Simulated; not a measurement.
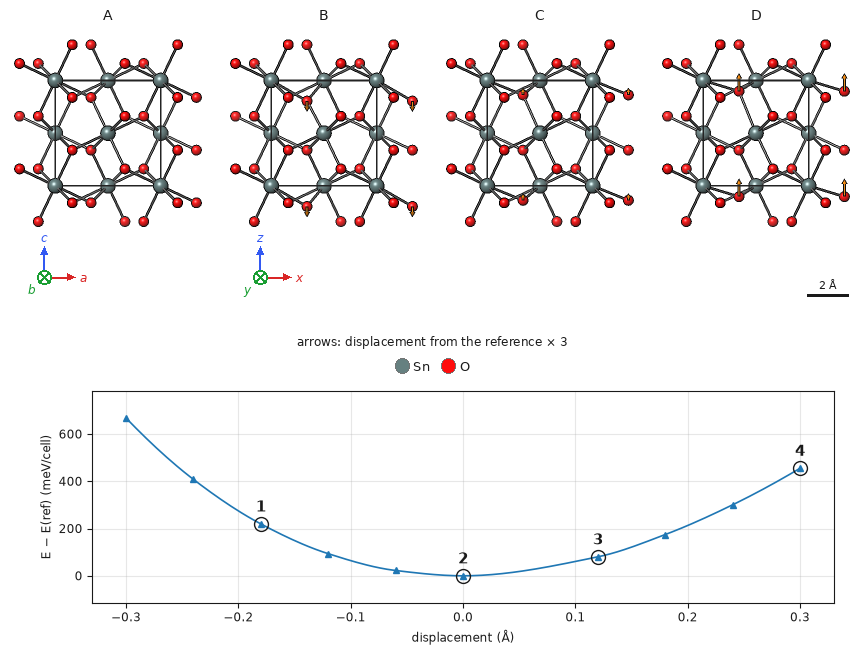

Energy scan for solid SnO2 (Pa-3), in which an O atom (one in each cell of 12 atoms) is moved along Cartesian [0 0 1], all else fixed. The frames are shuffled; the numbered points of the plot belong to them. Style: ball-and-stick. Shown: the cell of the calculation, along the b axis. Orange arrows: displacements from the reference.

Level of theory: DFT PBE, scalar-relativistic, plane waves, PAW. Set-up: plane-wave cutoff 420 eV; k-point mesh 8 × 8 × 8; occupations gaussian; smearing width 0.05 eV; no spin polarisation. Energies (free energies at the smearing named) are counted from the relaxed crystal.

Q: Match the frames to the points.

A: Point 1 is frame B (the displacement −0.18 Å, 220 meV/cell); 2 is frame A (the displacement 0.00 Å, 0 meV/cell); 3 is frame C (the displacement 0.12 Å, 80 meV/cell); 4 is frame D (the displacement 0.30 Å, 455 meV/cell). Of the computed points the lowest is at the displacement 0.00 Å, 0 meV/cell. A fit over the points gives a curvature at zero of about 12 eV/Å². The well is lopsided: at ±0.30 Å the energy is 1.5 times higher on the negative side. At the highest point the shortest interatomic distance is 1.87 Å, against 2.11 Å in the reference. The distortion takes the space group from Pa-3 to P1.

Time and hardware: 10 of the runs behind this (PBE single point; inputs of 12 atoms) needed 12 to 96 s of wall time each (median 94 s), on 4 threads of Intel Xeon at 2.5 GHz (Skylake/Cascade Lake). Launch command: `dft run input.yaml --threads 4 --pin off --max-ram 9216MiB --backend cpu --events-out ev --progress --plain --runs-dir out`. The hosts were shared with other jobs. The program was a development build.
